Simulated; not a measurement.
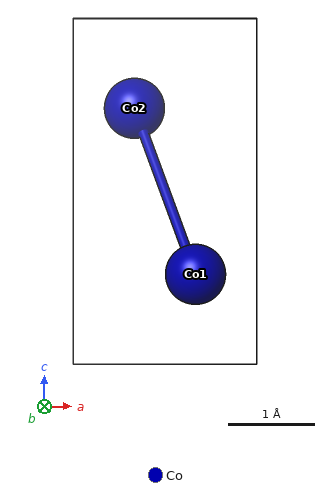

The structure as given in the input (ball-and-stick view of the cell of the calculation, along the b axis; atoms are numbered from 1 in the order of the input). Near neighbours in the crystal (not all of them lie inside the picture): Co has 12 Co at 2.42 to 2.55 Å.

# Two runs on Co

System: Co (P-3m1, 2 atoms in the cell).
Method of the first run: DFT PBE, scalar-relativistic, plane waves, PAW, spin-polarised.

The structure derives from a Materials Project entry. Text and figures count atoms from 1; the logs count them from 0 in places.

## The input, the first run
```yaml
crystal:
  lattice:
    - [2.4873648738, 0.0, 0.0]
    - [-1.2436824369, 2.1541211692, 0.0]
    - [0.0, 0.0, 4.0632895034]
  atoms:
    - { symbol: Co, position: [0.6666666667, 0.3333333333, 0.259861], spin: 1.93 }
    - { symbol: Co, position: [0.3333333333, 0.6666666667, 0.740139], spin: 1.93 }
basis:
  ecutwfc: 420
kpoints:
  mp_grid: { grid: [24, 24, 12] }
hamiltonian:
  xc: pbe
scf:
  occupations: { method: gaussian, width: 0.15 }
output:
  forces: true
  stress: true
  eigenvalues: true
  populations: true
magnetization:
  spin_polarized: true
```

Launched with:
```bash
dft run input.yaml --threads 1 --pin off --max-ram 2560MiB --backend cpu --events-out ev --progress --plain --runs-dir out
```

Hardware: 1 thread of Intel Xeon (Sapphire Rapids), 32 GiB of memory available, shared host.

## Output, shortened to warnings, some set-up lines, iterations and results (the first run)
```
Basis set: ecut = 420 eV, 391 PW (Γ), exchange–correlation on 36×36×60 points (8 copies of the dense FFT grid, shifted against one another)
Symmetry: 12 space group operations
k-points: 667 of 6912
Initial density: superposition of atomic densities (chi_scale 0.1, normalization cell)
[...]
SCF iter   1: F=—  HF=-10251.659737 eV  |F-HF|=—  |Δ(HF+E_count)|=         —  Δρ=8.62e-2 (↑5.08e-2 ↓8.62e-2)  dr2=2.33e0  dr2_m=8.56e-2  M=3.438 μB ∫|m|=3.585 μB  β_m=0.30  …
SCF iter   2: F=—  HF=-10250.958127 eV  |F-HF|=—  |Δ(HF+E_count)|=   7.02e-1  Δρ=3.40e-2 (↑1.24e-2 ↓3.40e-2)  dr2=1.82e-1  dr2_m=8.26e-2  M=3.450 μB ∫|m|=3.644 μB  β_m=0.35  …
SCF iter   3: F=—  HF=-10251.519313 eV  |F-HF|=—  |Δ(HF+E_count)|=   5.61e-1  Δρ=1.79e-2 (↑1.79e-2 ↓7.96e-3)  dr2=1.77e-2  dr2_m=2.55e-2  M=3.388 μB ∫|m|=3.629 μB  β_m=0.51  …
SCF iter   4: F=—  HF=-10252.057320 eV  |F-HF|=—  |Δ(HF+E_count)|=   5.38e-1  Δρ=1.56e-2 (↑1.56e-2 ↓9.67e-3)  dr2=7.50e-2  dr2_m=4.26e-3  M=3.321 μB ∫|m|=3.603 μB  β_m=0.51  …
SCF iter   5: F=—  HF=-10252.215496 eV  |F-HF|=—  |Δ(HF+E_count)|=   1.58e-1  Δρ=1.09e-2 (↑1.09e-2 ↓8.25e-3)  dr2=4.61e-2  dr2_m=1.23e-3  M=3.290 μB ∫|m|=3.590 μB  β_m=0.64  …
SCF iter   6: F=—  HF=-10252.289915 eV  |F-HF|=—  |Δ(HF+E_count)|=   7.44e-2  Δρ=1.50e-3 (↑1.50e-3 ↓6.58e-4)  dr2=4.82e-4  dr2_m=1.36e-4  M=3.259 μB ∫|m|=3.579 μB  β_m=0.82  …
SCF iter   7: F=—  HF=-10252.293847 eV  |F-HF|=—  |Δ(HF+E_count)|=   3.93e-3  Δρ=1.20e-4 (↑1.20e-4 ↓1.16e-4)  dr2=4.90e-6  dr2_m=1.37e-6  M=3.251 μB ∫|m|=3.580 μB  β_m=0.90  …
SCF iter   8: F=—  HF=-10252.293890 eV  |F-HF|=—  |Δ(HF+E_count)|=   4.30e-5  Δρ=5.84e-5 (↑2.70e-5 ↓5.84e-5)  dr2=8.25e-7  dr2_m=1.28e-7  M=3.250 μB ∫|m|=3.580 μB  β_m=0.95  …
SCF iter   9: F=—  HF=-10252.293890 eV  |F-HF|=—  |Δ(HF+E_count)|=   6.56e-7  Δρ=8.29e-6 (↑8.29e-6 ↓7.38e-6)  dr2=2.63e-8  dr2_m=1.18e-9  M=3.250 μB ∫|m|=3.580 μB  β_m=0.91  …
SCF iter  10: F=-10252.293890 eV  HF=-10252.293890 eV  |F-HF|=5.69e-9  |Δ(HF+E_count)|=   1.15e-8  Δρ=4.57e-6 (↑3.09e-6 ↓4.57e-6)  dr2=7.11e-9  dr2_m=1.66e-10  M=3.250 μB …
SCF 1 converged in 10 iterations: F = -10252.293890 eV  dr2 = 7.11e-9
SCF converged after 10 iterations
Magnetization: 3.2498 μB (18.6249 up, 15.3751 down)
Absolute magnetization: 3.5808 μB (∫|ρ↑−ρ↓|, with the PAW one-centre terms)
Spin contamination: 0.0569 ħ² per cell (⟨S²⟩ above its minimum at these occupations)
Per-site moments (μB) at R_I (Å): [(1.7022669150631533, 0.9994691688402235), (1.7022669150631526, 0.9994691688402235)]
Free energy (F): -10252.293890 eV
Harris-Foulkes:  -10252.293890 eV  (|F-HF|=5.69e-9)
Internal energy: -10252.275425 eV  (E = F + TS)
E sigma→0 (E₀):  -10252.284658 eV
Entropy (-TS):   -0.018465 eV (-9.233 meV/atom)
Fermi energy:    18.646213 eV
--- Per-component energies (eV) ---
  E_band       = -490.422276
  E_kinetic    = 907.263464
  E_local      = -5688.099572  (includes V_loc(G=0)·N_el)
  E_nonlocal   = 908.281612
  E_hartree    = 2384.777604
  E_xc         = -318.009920
  E_vxc        = -410.371399  (∫ρ·V_xc dr)
  E_paw        = -3030.328423  (= ΣΔE_a)
  E_vpaw       = -977.060065  (= ΣTr[D̂ρ^β])
  E_aug_tail   = 0.000157  (compensation charges beyond the density's cutoff)
  E_ewald      = -5416.160346
  E_smearing   = -0.018465  (= −TS)
  E_closure    = -0.000000  (closes the sum)
  Σ components = -10252.293890   (vs F -10252.293890, Δ=0.00e0)
--- Forces (eV/Å), atoms counted from 1 ---
  atom   1  Co    -0.00000000     0.00000000    -0.50443302
  atom   2  Co     0.00000000    -0.00000000     0.50443302
  max |Σ_I F_I| component: 1.11e-16 eV/Å
--- Stress (GPa, compression-positive) ---
        1.144119       0.000000       0.000000
        0.000000       1.144119      -0.000000
        0.000000      -0.000000      -0.677310
  P = ⅓ Tr σ = 0.5370 GPa (5.370 kbar)
--- Löwdin populations: 2 sites ---
  site symbol       q [e]    m [muB]
     0     Co     16.7802     1.6906
     1     Co     16.7802     1.6906
  spilling = 0.012930 (of n_electrons = 34.000000)
```

For the second run the input was changed thus:
```diff
-  mp_grid: { grid: [24, 24, 12] }
+  mp_grid: { grid: [24, 24, 14] }
+  write_density: true
+  write_potential: true
+  elf: true
+  volumetric_format: npy
```

What does this change do to the results?

The free energy of the second run is 0.03 meV per atom lower, which measures how much it depends on this numerical setting. The number of SCF iterations is the same. The irreducible k-points go from 667 to 776. On the same kind of shared host the second run took about 1.4 times as long.

## Output, shortened to warnings, some set-up lines, iterations and results (the second run)
```
Basis set: ecut = 420 eV, 391 PW (Γ), exchange–correlation on 36×36×60 points (8 copies of the dense FFT grid, shifted against one another)
Symmetry: 12 space group operations
k-points: 776 of 8064
Initial density: superposition of atomic densities (chi_scale 0.1, normalization cell)
[...]
SCF iter   1: F=—  HF=-10251.659669 eV  |F-HF|=—  |Δ(HF+E_count)|=         —  Δρ=8.62e-2 (↑5.07e-2 ↓8.62e-2)  dr2=2.33e0  dr2_m=8.59e-2  M=3.439 μB ∫|m|=3.586 μB  β_m=0.30  …
SCF iter   2: F=—  HF=-10250.958058 eV  |F-HF|=—  |Δ(HF+E_count)|=   7.02e-1  Δρ=3.41e-2 (↑1.24e-2 ↓3.41e-2)  dr2=1.82e-1  dr2_m=8.28e-2  M=3.450 μB ∫|m|=3.644 μB  β_m=0.35  …
SCF iter   3: F=—  HF=-10251.519378 eV  |F-HF|=—  |Δ(HF+E_count)|=   5.61e-1  Δρ=1.80e-2 (↑1.80e-2 ↓7.96e-3)  dr2=1.77e-2  dr2_m=2.57e-2  M=3.390 μB ∫|m|=3.630 μB  β_m=0.51  …
SCF iter   4: F=—  HF=-10252.057954 eV  |F-HF|=—  |Δ(HF+E_count)|=   5.39e-1  Δρ=1.55e-2 (↑1.55e-2 ↓9.81e-3)  dr2=7.52e-2  dr2_m=4.16e-3  M=3.320 μB ∫|m|=3.602 μB  β_m=0.51  …
SCF iter   5: F=—  HF=-10252.215619 eV  |F-HF|=—  |Δ(HF+E_count)|=   1.58e-1  Δρ=1.09e-2 (↑1.09e-2 ↓8.43e-3)  dr2=4.70e-2  dr2_m=1.22e-3  M=3.288 μB ∫|m|=3.589 μB  β_m=0.64  …
SCF iter   6: F=—  HF=-10252.290029 eV  |F-HF|=—  |Δ(HF+E_count)|=   7.44e-2  Δρ=1.53e-3 (↑1.53e-3 ↓6.84e-4)  dr2=4.16e-4  dr2_m=1.66e-4  M=3.258 μB ∫|m|=3.579 μB  β_m=0.82  …
SCF iter   7: F=—  HF=-10252.293936 eV  |F-HF|=—  |Δ(HF+E_count)|=   3.91e-3  Δρ=1.26e-4 (↑9.76e-5 ↓1.26e-4)  dr2=1.80e-6  dr2_m=1.61e-6  M=3.250 μB ∫|m|=3.580 μB  β_m=0.82  …
SCF iter   8: F=—  HF=-10252.293955 eV  |F-HF|=—  |Δ(HF+E_count)|=   1.92e-5  Δρ=6.00e-5 (↑3.15e-5 ↓6.00e-5)  dr2=7.52e-7  dr2_m=2.20e-7  M=3.250 μB ∫|m|=3.580 μB  β_m=0.91  …
SCF iter   9: F=—  HF=-10252.293956 eV  |F-HF|=—  |Δ(HF+E_count)|=   1.77e-6  Δρ=1.13e-5 (↑6.58e-6 ↓1.13e-5)  dr2=2.56e-8  dr2_m=3.82e-9  M=3.249 μB ∫|m|=3.580 μB  β_m=0.91  …
SCF iter  10: F=-10252.293957 eV  HF=-10252.293957 eV  |F-HF|=8.04e-10  |Δ(HF+E_count)|=   1.19e-8  Δρ=2.80e-6 (↑9.62e-7 ↓2.80e-6)  dr2=1.53e-9  dr2_m=2.59e-10  M=3.249 μB …
SCF 1 converged in 10 iterations: F = -10252.293957 eV  dr2 = 1.53e-9
SCF converged after 10 iterations
Magnetization: 3.2494 μB (18.6247 up, 15.3753 down)
Absolute magnetization: 3.5811 μB (∫|ρ↑−ρ↓|, with the PAW one-centre terms)
Spin contamination: 0.0571 ħ² per cell (⟨S²⟩ above its minimum at these occupations)
Per-site moments (μB) at R_I (Å): [(1.7022336125794963, 0.9994691688402235), (1.7022336125794955, 0.9994691688402235)]
Free energy (F): -10252.293957 eV
Harris-Foulkes:  -10252.293957 eV  (|F-HF|=8.04e-10)
Internal energy: -10252.275590 eV  (E = F + TS)
E sigma→0 (E₀):  -10252.284773 eV
Entropy (-TS):   -0.018366 eV (-9.183 meV/atom)
Fermi energy:    18.645484 eV
--- Per-component energies (eV) ---
  E_band       = -490.433552
  E_kinetic    = 907.260799
  E_local      = -5688.086617  (includes V_loc(G=0)·N_el)
  E_nonlocal   = 908.277758
  E_hartree    = 2384.767686
  E_xc         = -318.010153
  E_vxc        = -410.371694  (∫ρ·V_xc dr)
  E_paw        = -3030.324875  (= ΣΔE_a)
  E_vpaw       = -977.053126  (= ΣTr[D̂ρ^β])
  E_aug_tail   = 0.000157  (compensation charges beyond the density's cutoff)
  E_ewald      = -5416.160346
  E_smearing   = -0.018366  (= −TS)
  E_closure    = 0.000000  (closes the sum)
  Σ components = -10252.293957   (vs F -10252.293957, Δ=0.00e0)
--- Forces (eV/Å), atoms counted from 1 ---
  atom   1  Co    -0.00000000     0.00000000    -0.50370882
  atom   2  Co     0.00000000    -0.00000000     0.50370882
  max |Σ_I F_I| component: 9.25e-18 eV/Å
--- Stress (GPa, compression-positive) ---
        1.154165       0.000000       0.000000
        0.000000       1.154165      -0.000000
        0.000000      -0.000000      -0.701563
  P = ⅓ Tr σ = 0.5356 GPa (5.356 kbar)
--- Löwdin populations: 2 sites ---
  site symbol       q [e]    m [muB]
     0     Co     16.7801     1.6907
     1     Co     16.7801     1.6907
  spilling = 0.012933 (of n_electrons = 34.000000)
```

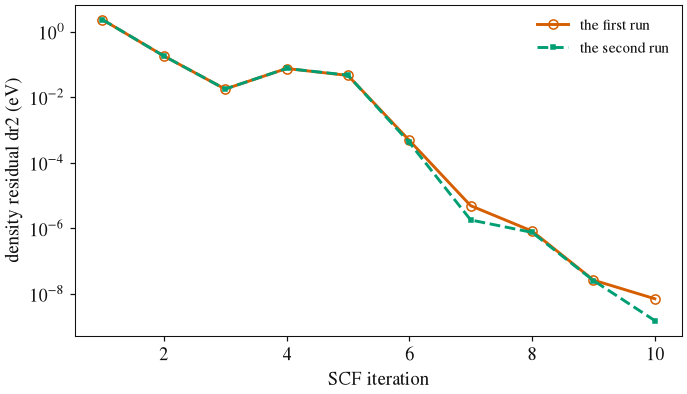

Convergence of the two runs: density residual dr2 against the SCF iteration. The first run takes 10 iterations in all, and the second run takes 10.

## The two runs side by side

| quantity | the first run | the second run |
| --- | --- | --- |
| outcome | converged | converged |
| free energy per atom (eV) | −5126.1469 | −5126.1470 |
| energy per atom, smearing taken to zero (eV) | −5126.1423 | −5126.1424 |
| gap on the mesh (eV) | 0.00 | 0.00 |
| net moment of the cell (μB) | 3.25 | 3.25 |
| absolute moment of the cell (μB) | 3.58 | 3.58 |
| pressure (GPa) | 0.54 | 0.54 |
| largest force (eV/Å) | 0.504 | 0.504 |
| SCF iterations | 10 | 10 |
| irreducible k-points | 667 | 776 |
| plane waves at Γ | 391 | 391 |
| wall time (shared host) | 39 s | 55 s |
